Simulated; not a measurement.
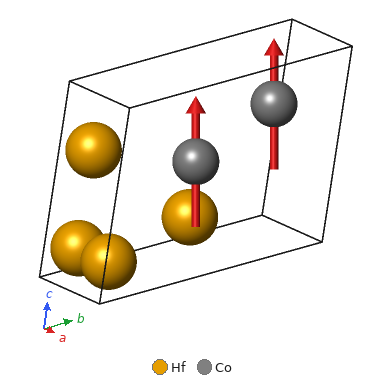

This spheres-only model is shown slightly off an axis. The wireframe shows the simulation cell. Arrows are the site magnetic moments above 0.25 μB; longer means larger, and red and blue are up and down (without spin-orbit coupling the axis itself is arbitrary).

This is the state reached for Hf2Co. Setup: unnamed code, DFT PBEsol, scalar-relativistic, plane waves, PAW; plane waves to 420 eV, k-grid 8×8×8, Gaussian smearing of 0.1 eV, collinear spins.

Question: Describe the spin arrangement.

Answer: Ferromagnetic (within this cell). Site moments: 2 Co +1.5 μB. The net spin moment of the whole cell is 2.5 μB, including what lies between the atoms and on sites without an arrow.

The structure was taken from a structure as deposited in the Crystallography Open Database, with elements exchanged, so it need not be a known form of the compound. The final geometry of a relaxation with DFT PBEsol, scalar-relativistic, plane waves, PAW is shown.

Timing: the PBEsol cell relaxation behind this (6 atoms in its input) took 2.8 min of wall time on one thread of Intel Xeon Platinum 8488C (Sapphire Rapids), with a peak memory of 0.81 GiB. The host was shared, so the time is rough. The program was a development build.
